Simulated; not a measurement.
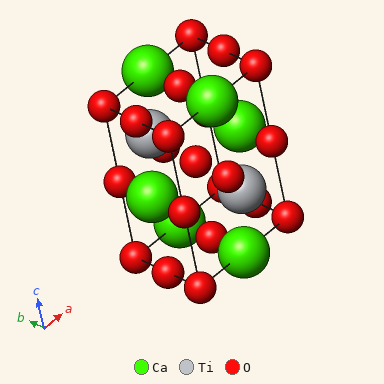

Spheres-only drawing of the structure, looking slightly off an axis. The outline marks the simulation cell.

```
CELL_PARAMETERS angstrom
5.32827 0.00000 0.00000
2.66413 -2.69629 -3.79571
2.66413 2.69629 -3.79571
ATOMIC_POSITIONS crystal
Ca 0.00000 0.50000 0.50000
Ca 0.50000 0.00000 0.00000
Ti 0.25000 0.75000 0.75000
Ti 0.75000 0.25000 0.25000
O 0.00000 0.00000 0.00000
O 0.50000 0.50000 0.50000
O 0.00000 0.00000 0.50000
O 0.50000 0.50000 0.00000
O 0.00000 0.50000 0.00000
O 0.50000 0.00000 0.50000
```

The calculation: DFT, PAW plane waves, r2SCAN, with a cutoff energy of 500 eV, a 4×4×4 k-point grid, Fermi-Dirac smearing of 0.1 eV, collinear spins. The pressure of the cell is 10 GPa.

Question: What does a Bader analysis give?

Answer: Ca +1.64 e; Ti +2.35 e; O -1.33 e.

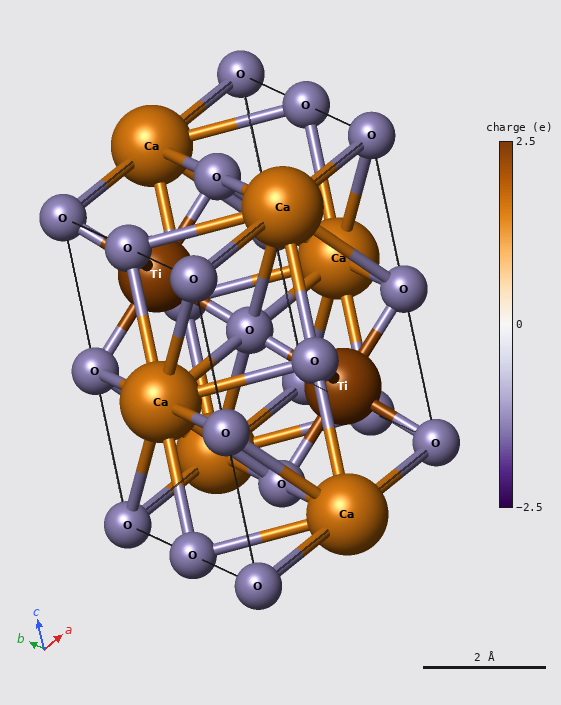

The atoms coloured by those charges.

What is drawn is a structure as deposited in the Crystallography Open Database, scaled to 101.5 % of the listed volume; it hasn't been relaxed. A calculation with the program used it as input.

At this level of theory the cell isn't at rest (compressed, at 10 GPa), so its distances can differ from those at equilibrium, the more so the softer the solid.

Timing: the run behind this (10 atoms in its input) took 49 s on 2 threads (processor not recorded). The program was a development build.
